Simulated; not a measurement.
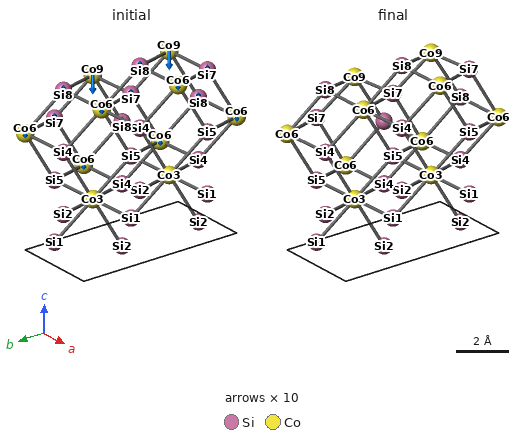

The structure of a slab of composition CoSi₂ before (left) and after (right) a constrained relaxation, at one scale. The blue arrows give the displacements, 10 times their true length.

A ball-and-stick model of the 1 × 2 repeat of the cell, outlined in the plane, without the vacuum, seen from a free direction.

5 atoms are held fixed.

These are results of an electronic-structure code, DFT PBEsol, scalar-relativistic, plane waves, PAW; settings changed, not measurements.

Input file:
```yaml
crystal:
  lattice:
    - [3.7565103743, 0.0, 0.0]
    - [0.0, 3.7565103743, 0.0]
    - [0.0, 0.0, 23.6406348981]
  atoms:
    - { symbol: Si, position: [0.5, 0.0, 0.3595504113] }
    - { symbol: Si, position: [0.0, 0.5, 0.3595504113] }
    - { symbol: Co, position: [0.5, 0.5, 0.4157302468] }
    - { symbol: Si, position: [0.0, 0.5, 0.4719100823] }
    - { symbol: Si, position: [0.5, 0.0, 0.4719100823] }
    - { symbol: Co, position: [0.0, 0.0, 0.5280899177] }
    - { symbol: Si, position: [0.5, 0.0, 0.5842697532] }
    - { symbol: Si, position: [0.0, 0.5, 0.5842697532] }
    - { symbol: Co, position: [0.5, 0.5, 0.6404495887] }
basis:
  ecutwfc: 420
kpoints:
  mp_grid: { grid: [8, 8, 1] }
hamiltonian:
  xc: pbesol
scf:
  occupations: { method: cold, width: 0.025 }
output:
  forces: true
  eigenvalues: true
relax:
  adjacent_minimum: "off"
  f_tol: 0.03
  max_steps: 70
  constraints: [{ sites: [0, 1, 2, 3, 4] }]
efield:
  axis: 3
  dipole_correction: true
  ramp_width: 0.04
```

Launched with:
```bash
dft run input.yaml --threads 2 --pin off --max-ram 5120MiB --backend cpu --events-out ev --progress --plain --runs-dir out
```

**Describe what moved and what it gained.**

The largest move is that of Co9, 0.084 Å along the normal (−c). By element the largest moves are Co 0.084 Å, Si 0.023 Å. The cell stays as it was. Among the contacts that change: Si7–Co9 2.300 → 2.240 Å, Co6–Si7 2.300 → 2.327 Å, Si4–Co6 2.300 → 2.287 Å. Among the angles between lasting bonds that change: Si7–Co9–Si7 109.5° → 113.9°, Co9–Si7–Co9 109.5° → 113.9°, Si7–Co9–Si8 70.5° → 72.7°. Over 4 geometry steps the energy falls by 63.4 meV per cell of the calculation. The largest force component left free by the constraints goes from 1 to 0.0058 eV/Å. The run took 72 s on 2 threads of Arm Neoverse V2, on a shared host, peak memory 0.61 GiB.

Limits of the set-up: an element that often carries a moment was run without spin polarisation.
